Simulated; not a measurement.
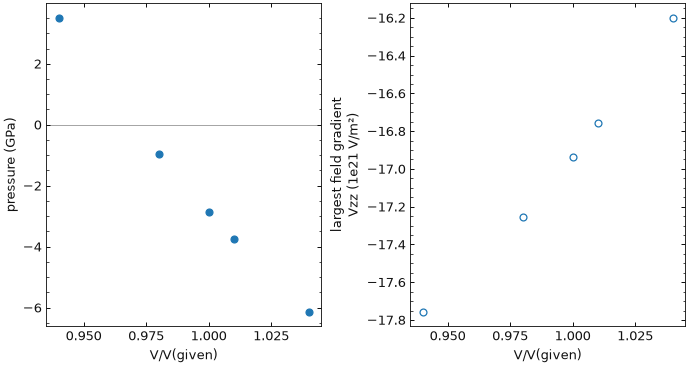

The figure shows the pressure and largest field gradient Vzz against V/V(given) for SnO, space group P4/nmm (No. 129).

Cell as given: a = 3.802 Å, b = 3.802 Å, c = 4.836 Å, α = 90.00°, β = 90.00°, γ = 90.00°; 4 atoms.

Computed with an electronic-structure code: periodic Kohn-Sham DFT of a crystal at fixed atoms, scaled to the stated factor times the given cell; pressure positive in compression. Level: LDA.

- method: all-electron PAW
- relativity: scalar
- k mesh: 6×6×5
- occupations: Fermi–Dirac
- smearing width: 0.02 eV
- nucleus: Gaussian

V(given) is 17.48 Å³/atom.

Tabulate the plotted points.

```csv
V/V(given),pressure (GPa),largest field gradient Vzz (1e21 V/m²)
0.94,3.504,-17.756
0.98,-0.944,-17.256
1.00,-2.853,-16.936
1.01,-3.739,-16.757
1.04,-6.131,-16.200
```

Limits of the calculation: field gradient without spin-orbit coupling on heavy atoms; small gap, it may come from the mesh; the atomic fractions, and in a volume scan the shape, are frozen while scaling, which makes layered, chain and framework solids too stiff.

Time and hardware: 5 timed runs behind this (inputs of 4 atoms) took 14 to 29 s of wall time each (median 15 s), on one thread of Arm Neoverse V1 or Arm Neoverse V2. Launch command: `dft run input.yaml --threads 1 --pin off --max-ram 4096MiB --backend cpu --events-out ev --progress --plain --runs-dir out`. The hosts were shared, and the program was a development build.
